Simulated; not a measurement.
## Geometry relaxation, with input and output: TiC$_{63}$ (part 5 of 5)

TiC$_{63}$ (defect cell, 64 atoms in the cell); DFT PBE, scalar-relativistic, plane waves, PAW, spin-polarised; cutoff 420 eV, 2×2×2 k-mesh, Gaussian smearing of 0.05 eV, collinear spins. The structure derives from an entry of the Crystallography Open Database.

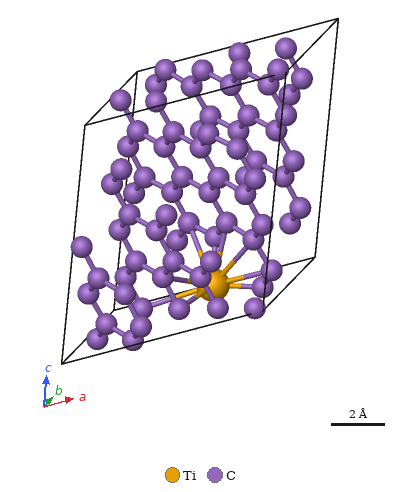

Figure 1. The geometry at step 16 of the log (ball-and-stick view of the cell of the calculation, seen slightly off an axis).

### Trajectory as extended XYZ, continued
```
64
Lattice="0.0000 -4.2540 -6.6960 -4.9120 4.2540 -6.6960 4.9120 4.2540 -6.6960" Properties=species:S:1:pos:R:3:forces:R:3 step=16 energy=-18303.26492
Ti   -3.2918    0.8494   -8.8544    0.0490  -0.0134  -0.0101
C    -2.3820    3.1869  -10.1577    0.0042   0.0047   0.0292
C    -1.1719    5.2820  -10.1391   -0.0013   0.0022  -0.0056
C     0.0377    3.1235  -16.8285   -0.0042  -0.0049   0.0021
C    -2.5220    0.3994   -6.5970   -0.0129   0.0037  -0.0155
C    -1.2966    2.5337   -6.6819    0.0024  -0.0052   0.0179
C    -0.0715    0.4021  -13.4255   -0.0006   0.0023   0.0126
C     1.1543    2.5248  -13.3810    0.0039   0.0009   0.0128
C    -1.1615    1.0162   -3.4104    0.0095   0.0053   0.0005
C     0.0562   -1.0983  -10.0873    0.0063  -0.0049  -0.0034
C     1.3005    1.0258  -10.1184    0.0010  -0.0120   0.0025
C     2.5199    3.1508  -10.0828   -0.0068   0.0039  -0.0076
C    -0.0716   -3.8504   -6.6731    0.0045   0.0013  -0.0028
C     1.1565   -1.7250   -6.6954    0.0016  -0.0017   0.0095
C     2.3835    0.4020   -6.6970    0.0000  -0.0035  -0.0006
C     3.6110    2.5302   -6.6654   -0.0075   0.0031   0.0152
C    -3.7573    2.5380   -6.6161    0.0062   0.0005   0.0250
C    -2.5277    0.4048  -13.3908    0.0007   0.0027   0.0101
C    -1.3018    2.5282  -13.4049    0.0008  -0.0021   0.0025
C    -0.0793    4.6539  -13.3261   -0.0057  -0.0080   0.0461
C    -2.3998   -1.1274  -10.1634    0.0072  -0.0048   0.0177
C    -1.1464    1.0425  -10.1854    0.0033   0.0003   0.0366
C     0.0692    3.1566  -10.1641   -0.0034   0.0022   0.0122
C     1.2893    5.2703  -10.1458   -0.0040  -0.0008   0.0054
C    -1.2972   -1.7276   -6.6799   -0.0016  -0.0007  -0.0101
C    -0.0678    0.4017   -6.6909    0.0033   0.0024   0.0086
C     1.1576    2.5289   -6.7168    0.0010   0.0000   0.0105
C     2.3852    0.4017  -13.4049    0.0009  -0.0021   0.0167
C     0.0566   -1.1108   -3.2613    0.0144   0.0207   0.0327
C     1.2854    1.0285   -3.3845    0.0026  -0.0009   0.0032
C     2.5127   -1.0996  -10.0777   -0.0020  -0.0045   0.0024
C     3.7510    1.0341   -9.9534   -0.0139  -0.0171   0.0170
C    -3.6247    3.8735  -10.0457   -0.0155   0.0022  -0.0254
C    -2.3988    5.9908  -10.1083   -0.0049   0.0032   0.0046
C    -1.1786    3.8570  -16.7306   -0.0042   0.0160  -0.0141
C     0.0297    6.0071  -16.4270   -0.0296   0.0119  -0.0276
C    -2.5253    3.2444   -6.6603   -0.0089  -0.0108  -0.0187
C    -1.2993    1.1106  -13.4167    0.0006   0.0014  -0.0087
C    -0.0755    3.2339  -13.3705    0.0041   0.0089  -0.0130
C     1.1514    5.3683  -13.2549   -0.0177   0.0117  -0.0407
C    -1.1712   -0.3897  -10.1324    0.0188  -0.0150  -0.0233
C     0.0870    1.7406  -10.1664   -0.0023   0.0071  -0.0185
C     1.2944    3.8580  -10.1249    0.0086  -0.0016  -0.0014
C     2.5244    5.9635  -10.1440   -0.0066  -0.0021  -0.0085
C    -0.0704   -1.0163   -6.6829   -0.0050   0.0040  -0.0072
C     1.1578    1.1122   -6.7076   -0.0022   0.0020  -0.0037
C     2.3844    3.2381   -6.7039    0.0041  -0.0017  -0.0128
C     3.6125    1.1097  -13.3855   -0.0026   0.0001  -0.0036
C    -3.7561    1.1123  -13.3783   -0.0011  -0.0046   0.0086
C    -2.5289    3.2381  -13.3980    0.0035   0.0040  -0.0056
C    -1.3048    5.3665  -13.3571    0.0060   0.0068  -0.0152
C    -0.0755    7.4965  -13.3415   -0.0014  -0.0067  -0.0130
C    -2.3241    1.8002  -10.1647   -0.0121  -0.0033  -0.0082
C    -1.1559    3.8782  -10.1753   -0.0026   0.0012  -0.0113
C     0.0520    5.9705  -10.1579   -0.0008   0.0002  -0.0051
C     1.2670    3.7668  -16.8327   -0.0040   0.0093   0.0033
C    -1.2924    1.1143   -6.6569    0.0113   0.0111  -0.0026
C    -0.0691    3.2391   -6.7203    0.0014  -0.0007  -0.0171
C     1.1570    1.1090  -13.4160    0.0003  -0.0019  -0.0115
C     2.3853    3.2307  -13.3515   -0.0003  -0.0175   0.0145
C     0.0582    1.7387   -3.3812   -0.0061  -0.0046  -0.0050
C     1.2842   -0.3917  -10.0829    0.0028   0.0080  -0.0028
C     2.5242    1.7343  -10.0747    0.0043  -0.0036   0.0013
C     3.7485    3.8558  -10.0702    0.0031  -0.0045  -0.0007
```

### Results in brief

```csv
quantity,value
outcome,converged
electrons treated,264
free energy,−18303.2649 eV
Fermi energy,7.661 eV
net moment of the cell,0.00 μB
integrated absolute moment,0.00 μB
final volume,559.67 Å³
largest force (length of the vector) at the end,0.052 eV/Å
hardware,"4 threads of Arm Neoverse V1, 24 GiB of memory available, shared host"
wall time,12 min (CPU time 47 min)
peak memory,3.3 GiB
```

### Notes

Warnings of the run: starting moments were lost or changed.
